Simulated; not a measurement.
# HgF: what the fields show

Input

```
crystal:
  lattice:
    - [-1.83713123064, 1.83713123064, 5.44382943003]
    - [1.83713123064, -1.83713123064, 5.44382943003]
    - [1.83713123064, 1.83713123064, -5.44382943003]
  atoms:
    - { symbol: Hg, position: [0.116057022463, 0.116057022463, 0.0] }
    - { symbol: Hg, position: [0.883942977537, 0.883942977537, 0.0] }
    - { symbol: F, position: [0.31191945122, 0.31191945122, 0.0] }
    - { symbol: F, position: [0.68808054878, 0.68808054878, 0.0] }
kpoints:
  mp_grid: { grid: [8, 8, 8] }
scf:
  occupations: { method: fixed }
hamiltonian:
  xc: pbesol
  pseudopotentials: { kind: paw }
relax:
  f_tol: 0.002
  max_steps: 80
  cell: { p_target: 2 }
output:
  forces: true
  stress: true
  write_density: true
  write_potential: true
  elf: true
  volumetric_format: npy
```

Run with:

```sh
dft run input.yaml --threads 1 --pin off --max-ram 3072MiB --backend cpu --events-out ev --progress --plain --runs-dir out
```

Below, planes, directions and counts refer to the conventional cell (a = 3.58 Å, b = 3.58 Å, c = 10.93 Å, α = 90.00°, β = 90.00°, γ = 90.00°).

The fields are those of the run's last geometry, not of the input's.

Space group I4/mmm.

These are results of DFT, PBEsol, PAW with the program's default frozen-core files, scalar-relativistic; relaxation of cell and atoms, not measurements.

In a PAW calculation such maps are meaningful between the atoms, not at the nuclei.

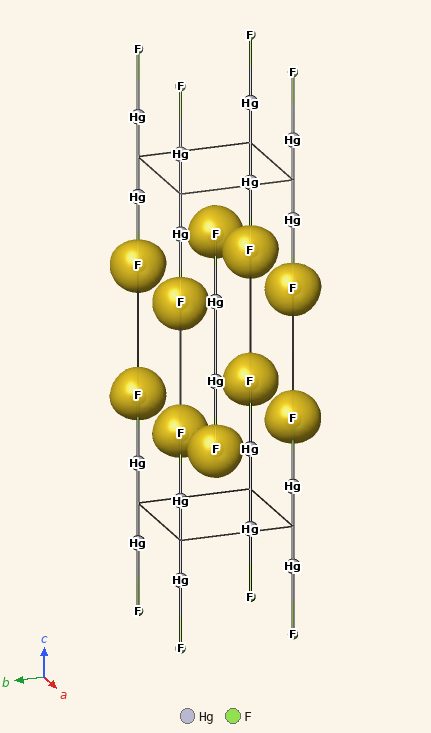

Figure 1. Isosurface of the electron localisation function at 0.65 (yellow), seen at an oblique angle. Only the valence region is drawn (cores and ρ < 0.01 e/Å³ removed). Sticks mark near contacts.

Q: What do the ELF domains correspond to?

A: At this value the surface marks out four regions wrapped around F (the valence shell of each), counted in one cell of 8 atoms. Any copies at cell faces, edges or corners count once. Profiles from the grid: Hg–F (2.15 Å): the ELF peaks at about 0.80 in the valence shell of F, 0.6 Å from its nucleus, and drops to about 0.15 between the two atoms (no shared electron pair shows on this line). Hg–Hg (2.52 Å): the ELF is about 0.35 at the midpoint.

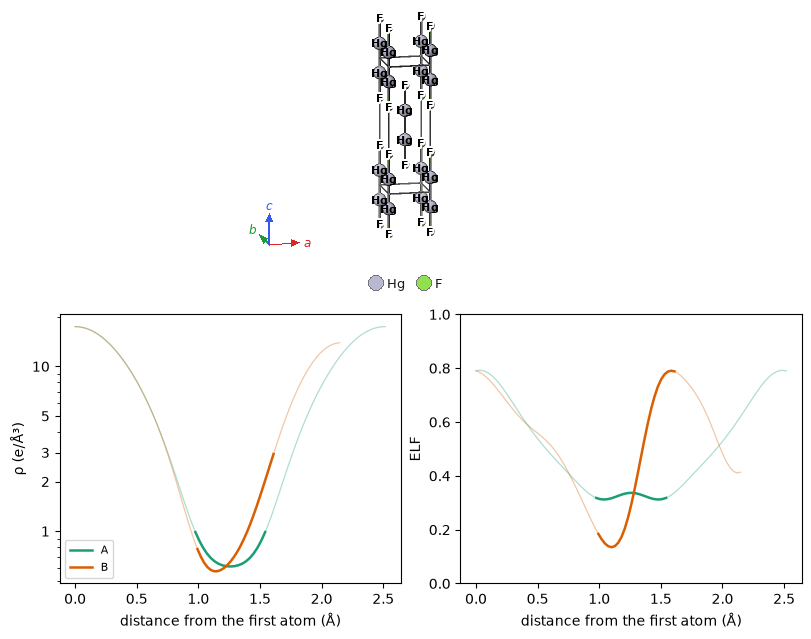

Figure 2. Valence electron density and electron localisation function along straight lines between neighbouring atoms. Thin, pale parts lie inside the atomic spheres. The structure is drawn too.

Q: Which curve belongs to which contact (Hg–F and Hg–Hg)? The first atom named is at distance zero.

A: Curve A: Hg–Hg (2.52 Å): ρ is about 0.61 e/Å³ halfway; the ELF is about 0.35 at the midpoint. Curve B: Hg–F (2.15 Å): ρ is about 0.61 e/Å³ halfway; the ELF peaks at about 0.80 in the valence shell of F, 0.6 Å from its nucleus, and drops to about 0.15 between the two atoms: no localised pair shows between them.

Q: Does the calculation give a band gap?

A: It is gapped, with a Kohn–Sham gap of 1.3 eV on the k-point mesh, an upper bound to the gap of this method.

The PBEsol relaxation behind this (4 atoms in its input) needed 43 s of wall time on one thread of Intel Xeon 6975P-C (Granite Rapids), with a peak memory of 0.48 GiB. The host was shared, and the program was a development build.
